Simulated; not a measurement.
# Run report: AlAs, GW calculation

System: AlAs (F-43m, 2 atoms in the cell).
Method: G0W0 on PBE, plane waves, PAW, no spin polarisation.

The structure derives from an entry of the Crystallography Open Database. The geometry comes from this level: r2SCAN. It belongs to a series of runs on one base structure; here: k mesh. Figures and captions count atoms from 1; the log counts them from 0 in places.

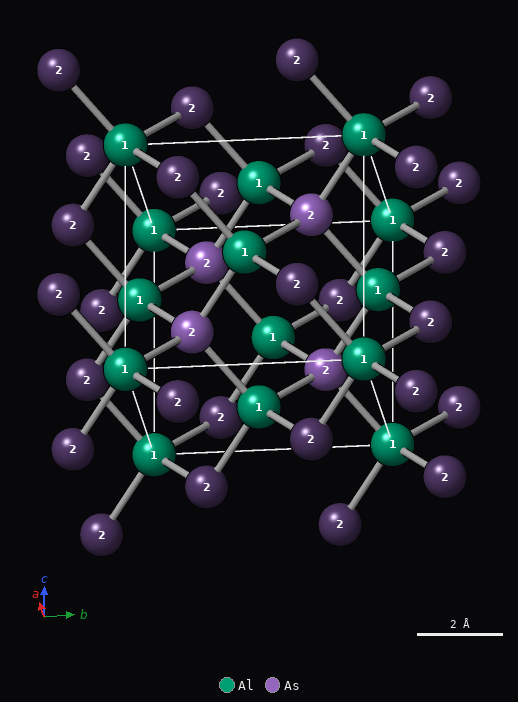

*The structure (ball-and-stick view of the cell 4 times as large as that of the calculation, set on its symmetry axes, seen at an oblique angle; neighbours outside the cell are drawn fainter; atoms are numbered from 1 in the order of the input).*

Near neighbours in the crystal (not all of them lie inside the picture): Al has 4 As at 2.46 Å; As has 4 Al at 2.46 Å.

## Results in brief

- outcome: converged
- space group (tolerance 0.01 Å): F-43m (216)
- electrons treated: 18
- free energy: −5394.5970 eV
- Fermi energy: 6.274 eV
- gap on the k-point mesh: 1.46 eV
- quasiparticle gap on the mesh: 1.97 eV
- hardware: 4 threads of Arm Neoverse V1, 24 GiB of memory available, shared host
- wall time: 15 s (CPU time 49 s)
- peak memory: 0.37 GiB

## Notes

The GW levels are not extrapolated in basis or mesh.

## The input
```yaml
crystal:
  lattice:
    - [0.0, 2.8389251756, 2.8389251756]
    - [2.8389251756, 0.0, 2.8389251756]
    - [2.8389251756, 2.8389251756, 0.0]
  atoms:
    - { symbol: Al, position: [0.0, 0.0, 0.0] }
    - { symbol: As, position: [0.25, 0.25, 0.25] }
kpoints:
  mp_grid: { grid: [6, 6, 6] }
hamiltonian:
  xc: pbe
scf:
  occupations: { method: fixed }
gw:
  n_empty_bands: 74
  ecut_chi: 80
  qp_bands: [v2, c2]
  qp_kpoints: band_edges
  screening: { model: contour_deformation }
```

Launch command:
```bash
dft run input.yaml --threads 4 --pin off --max-ram 5529MiB --backend cpu --events-out ev --progress --plain --runs-dir out
```

## The program's output
```
Engine: dft, aarch64-unknown-linux-gnu
Pseudopotentials: kind: paw
Pseudopotential: Al, paw, valence charge 3, recommended cutoff 420 eV (normal), Al.paw
Pseudopotential: As, paw, valence charge 15, recommended cutoff 420 eV (normal), As.paw
Functional definition: PBE
  parameter kappa = 0.804
  parameter beta = 0.06672455060314922
  exchange = pbe_x(kappa = kappa, mu = beta*pi^2/3)
  correlation = pbe_c(beta = beta)
Crystal: 2 atoms, lattice volume = 45.761 Å³
Basis set: ecut = 420 eV, 893 PW (Γ)
Bands: 13, of which v1, the nominal top of the filled ones, is band 9 counted from 1 (8 counted from 0)
Symmetry: 24 space group operations
Space group: F-43m (ITA 216), of the structure as read, at distance tolerance 3.6e-5 Å
k-points: 16 of 216 (time reversal used)
Non-local potential: Al, projectors of the file, l = 0: 2, l = 1: 2, l = 2: 1
Non-local potential: As, projectors of the file, l = 0: 2, l = 1: 2, l = 2: 3, l = 3: 1
PAW form: soft (Blöchl's): semilocal exchange-correlation on the pseudo side does not see the compensation charge
PAW one-centre angular grid: Al, 110 points (default); XC on 64 Gauss nodes
PAW one-centre angular grid: As, 590 points (default); XC on 64 Gauss nodes
Initial density: superposition of atomic densities (neutral atoms: chi_scale 0, normalization atom), corrected by the library's trained network
Initial wavefunctions: pseudopotential atomic-orbital guess
Functional: x = pbe(κ = 0.804, μ = 0.2195149727645171), c = pbe(β = 0.06672455060314922)
SCF iter   1: F=—  HF=-5394.597690 eV  |F-HF|=—  |Δ(HF+E_count)|=         —  Δρ=1.45e-3  dr2=1.76e-3  ethr=1.77e-3  ⟨swp⟩=4.8  Hψ=1072  notcnv=0  defer=26
preconditioner: auto → none  [insulator: Δε(μ)=1.435 eV  Ē_g=9.858 eV  n_scr=14 (ndim 8)  ℏωp=15.5 eV  f_vac=0.006  ε∞_Penn≈3.5]
SCF iter   2: F=—  HF=-5394.596967 eV  |F-HF|=—  |Δ(HF+E_count)|=   7.24e-4  Δρ=4.49e-4  dr2=8.75e-5  ethr=9.77e-6  ⟨swp⟩=2.1  Hψ=408  notcnv=0  defer=27
SCF iter   3: F=—  HF=-5394.597005 eV  |F-HF|=—  |Δ(HF+E_count)|=   3.85e-5  Δρ=1.79e-4  dr2=9.51e-6  ethr=4.86e-7  ⟨swp⟩=2.2  Hψ=266  notcnv=0  defer=17
SCF iter   4: F=—  HF=-5394.597015 eV  |F-HF|=—  |Δ(HF+E_count)|=   1.02e-5  Δρ=2.38e-5  dr2=2.34e-7  ethr=5.28e-8  ⟨swp⟩=3.0  Hψ=352  notcnv=0  defer=29
iter 5 did not close the SCF: its close was put off for the readings that it lacked (scf_convergence_deferred on its scf_iter line)
SCF iter   5: F=-5394.597015 eV  HF=-5394.597015 eV  |F-HF|=2.36e-8  |Δ(HF+E_count)|=   9.16e-8  Δρ=1.01e-5  dr2=2.65e-8  ethr=1.30e-9  ⟨swp⟩=2.0  Hψ=352  notcnv=0  defer=31
SCF iter   6: F=-5394.597015 eV  HF=-5394.597015 eV  |F-HF|=7.88e-10  |Δ(HF+E_count)|=   3.13e-8  Δρ=1.38e-6  dr2=5.83e-10  ethr=1.47e-10  ⟨swp⟩=3.7  Hψ=933  notcnv=0
SCF 1 converged in 6 iterations: F = -5394.597015 eV  dr2 = 5.83e-10
  greatest PAW one-centre occupation: 0.999 electrons in one spin orbital (limit 2), on the As atom at site 1 (counted from 0), in its partial waves of l = 2
```

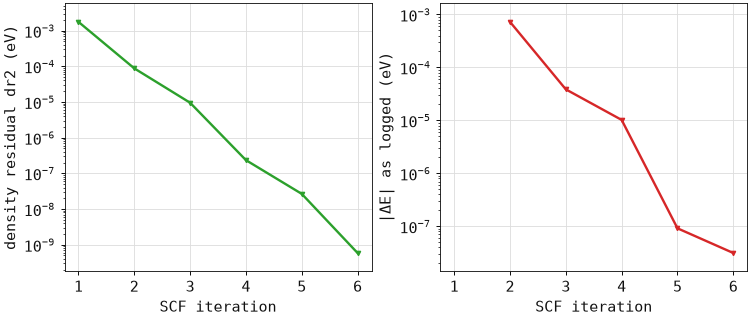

*Convergence of the self-consistent field: density residual dr2 and size of the energy change against the SCF iteration.*

The residual falls at every step.

```
NSCF: frozen V_eff on 16 k-points
G₀W₀ screening: q 1/16
G₀W₀ screening: q 2/16 (q-point 6)
G₀W₀ screening: q 3/16 (q-point 7)
G₀W₀ screening: q 4/16 (q-point 8)
G₀W₀ screening: q 5/16 (q-point 11)
G₀W₀ screening: q 6/16 (q-point 14)
G₀W₀ screening: q 7/16 (q-point 15)
G₀W₀ screening: q 8/16 (q-point 9)
G₀W₀ screening: q 9/16 (q-point 12)
G₀W₀ screening: q 10/16 (q-point 16)
G₀W₀ screening: q 11/16 (q-point 2)
G₀W₀ screening: q 12/16 (q-point 3)
G₀W₀ screening: q 13/16 (q-point 5)
G₀W₀ screening: q 14/16 (q-point 10)
G₀W₀ screening: q 15/16 (q-point 4)
G₀W₀ screening: q 16/16 (q-point 13)
G₀W₀ self-energy: k 1/9
G₀W₀ self-energy: k 2/9
G₀W₀ self-energy: k 3/9
G₀W₀ self-energy: k 4/9
G₀W₀ self-energy: k 5/9
G₀W₀ self-energy: k 6/9
G₀W₀ self-energy: k 7/9
G₀W₀ self-energy: k 8/9
G₀W₀ self-energy: k 9/9
NSCF: frozen V_eff on 1 k-points
NSCF: frozen V_eff on 1 k-points
SCF converged after 6 iterations
Free energy (F): -5394.597015 eV
Harris-Foulkes:  -5394.597015 eV  (|F-HF|=7.88e-10)
Internal energy: -5394.597015 eV  (E = F + TS)
E sigma→0 (E₀):  -5394.597015 eV
Fermi energy:    6.273826 eV
--- Per-component energies (eV) ---
  E_band       = -267.754783
  E_kinetic    = 126.598856
  E_local      = -2120.745412  (includes V_loc(G=0)·N_el)
  E_nonlocal   = -659.970005
  E_hartree    = 1133.563536
  E_xc         = -118.998816
  E_vxc        = -108.310616  (∫ρ·V_xc dr)
  E_paw        = -2303.082438  (= ΣΔE_a)
  E_vpaw       = 227.545900  (= ΣTr[D̂ρ^β])
  E_aug_tail   = 0.000006  (compensation charges beyond the density's cutoff)
  E_ewald      = -1451.962742
  E_smearing   = -0.000000  (= −TS)
  E_closure    = -0.000000  (closes the sum)
  Σ components = -5394.597015   (vs F -5394.597015, Δ=0.00e0)
--- Band table (eV; the first three rows and the last of 16) ---
  k-point 0: bands = ["-28.0884", "-28.0884", "-28.0884", "-28.0781", "-28.0781", "-5.5395", "6.2738", "6.2738", "6.2738", "8.2557", "10.5579", "10.5579", "10.5579"]
  k-point 1: bands = ["-28.0883", "-28.0881", "-28.0881", "-28.0781", "-28.0781", "-5.2748", "4.1863", "6.0143", "6.0143", "9.0550", "10.9899", "10.9899", "11.4325"]
  k-point 2: bands = ["-28.0882", "-28.0877", "-28.0877", "-28.0780", "-28.0780", "-4.6066", "1.8162", "5.6183", "5.6183", "8.6121", "11.1328", "11.1328", "13.7330"]
  k-point 15: bands = ["-28.0885", "-28.0872", "-28.0866", "-28.0784", "-28.0775", "-3.5805", "1.1170", "3.3759", "3.6212", "9.4491", "10.3779", "13.3640", "14.0688"]
--- G₀W₀: contour deformation, 6 samples at zero and on the imaginary axis and 2 off it, 216 q-points, 74 empty bands' worth ---
  eigenvalues of the whole cell's RPA ε∞ on this k-mesh (on a slab, of 1 + 4πα/V) = 10.2322, 10.2322, 10.2322; static W/v taken at q = 0 is 0.097730
  bands read: the sum over 83 bands ends inside a degenerate multiplet in 3 slots, whose members it reads at an even weight; the widest, k=1: bands 83 to 84 (counted from 1) at 1/2 each
  gw.qp_kpoints: band_edges: 9 of 16 stored k-points solved, in 1 pass; an edge of the gap read off the rows below is read off those points alone
    valence top: of the k-points left out ik 7 came nearest to being solved in a further pass, in band 9 (counted from 1, as in the quasiparticle table): it holds the edge there only if its correction is more favourable than any solved in that band by at least 0.870 eV; those differ by 0.139 eV
    conduction bottom: of the k-points left out ik 10 came nearest to being solved in a further pass, in band 10 (counted from 1, as in the quasiparticle table): it holds the edge there only if its correction is more favourable than any solved in that band by at least 0.648 eV; those differ by 0.460 eV
    ik  band        ε_KS         Σx   Σc(E_QP)       V_xc       Z   E_QP_lin       E_QP  E_QP is
     0     8      6.2738   -15.7255     1.3685   -13.9100  0.7699     5.8246     5.8269  root
     0     9      6.2738   -15.7255     1.3685   -13.9100  0.7699     5.8246     5.8269  root
     0    10      8.2557    -9.5984    -3.6647   -13.7902  0.7828     8.7859     8.7828  root
     0    11     10.5579    -6.6426    -4.2221   -11.1672  0.7633    10.8619    10.8604  root
     1     8      6.0143   -15.6168     1.4335   -13.7203  0.7677     5.5487     5.5513  root
     1     9      6.0143   -15.6168     1.4335   -13.7203  0.7677     5.5487     5.5513  root
     1    10      9.0550    -8.4926    -3.8001   -12.7113  0.7775     9.4758     9.4736  root
     1    11     10.9899    -6.6280    -4.3598   -11.2961  0.7570    11.3000    11.2982  root
     2     8      5.6183   -15.6115     1.5864   -13.5337  0.7638     5.1237     5.1269  root
     2     9      5.6183   -15.6115     1.5864   -13.5337  0.7638     5.1237     5.1269  root
     2    10      8.6121    -7.9539    -3.7024   -12.0044  0.7809     8.9617     8.9603  root
     2    11     11.1328    -6.0315    -4.3879   -10.6870  0.7585    11.4016    11.4004  root
     3     8      5.4582   -15.6440     1.6560   -13.4850  0.7621     4.9518     4.9553  root
     3     9      5.4582   -15.6440     1.6560   -13.4850  0.7621     4.9518     4.9553  root
     3    10      8.3868    -7.9794    -3.6385   -11.9533  0.7822     8.7235     8.7222  root
     3    11     10.9556    -5.7754    -4.3200   -10.3383  0.7626    11.1995    11.1985  root
     4     8      5.5015   -15.3256     1.5758   -13.2501  0.7631     4.9985     5.0018  root
     4     9      5.5015   -15.3256     1.5758   -13.2501  0.7631     4.9985     5.0018  root
     4    10      9.5611    -6.4226    -3.9399   -10.5896  0.7745     9.7889     9.7882  root
     4    11     10.1519    -9.0874    -3.9790   -13.5260  0.7690    10.6148    10.6115  root
     6     8      4.1844   -15.0401     1.9780   -12.5192  0.7475     3.6360     3.6415  root
     6     9      5.0262   -15.4248     1.7853   -13.1073  0.7577     4.4897     4.4940  root
     6    10      9.2303    -6.9179    -3.8269   -10.9939  0.7784     9.4803     9.4795  root
     6    11     11.0371    -6.7452    -4.2904   -11.3158  0.7601    11.3189    11.3174  root
     8     8      4.6147   -14.8827     1.8243   -12.5143  0.7535     4.0656     4.0705  root
     8     9      5.9369   -15.7194     1.4721   -13.7806  0.7667     5.4675     5.4701  root
     8    10      9.9082    -8.1436    -4.0889   -12.6679  0.7689    10.3465    10.3436  root
     8    11     11.0143    -6.9324    -4.1788   -11.3535  0.7618    11.2576    11.2565  root
     9     8      4.5045   -15.2880     1.9864   -12.7354  0.7509     3.9328     3.9383  root
     9     9      4.5045   -15.2880     1.9864   -12.7354  0.7509     3.9328     3.9383  root
     9    10      8.2798    -5.9237    -3.6306    -9.6751  0.7846     8.4008     8.4005  root
     9    11      9.2755    -6.2655    -3.8221   -10.2815  0.7816     9.4698     9.4693  root
    12     8      4.1267   -15.3235     2.1489   -12.5882  0.7454     3.5339     3.5404  root
    12     9      4.1267   -15.3235     2.1489   -12.5882  0.7454     3.5339     3.5404  root
    12    10      7.7307    -5.4881    -3.5379    -9.0934  0.7887     7.7981     7.7981  root
    12    11      8.5741    -6.5127    -3.6091   -10.2920  0.7853     8.7446     8.7443  root
```

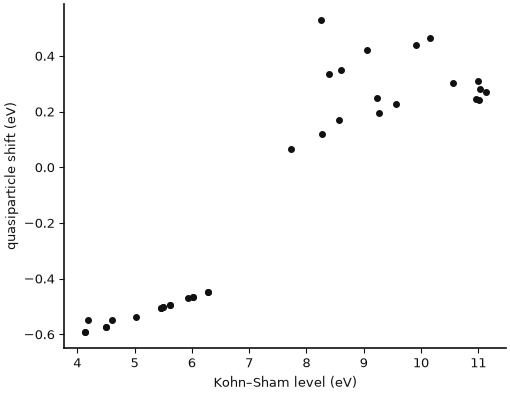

*Quasiparticle corrections (linearised) against the Kohn–Sham levels, for the bands and k-points computed.*

On this mesh the gap goes from 1.46 to 1.97 eV.
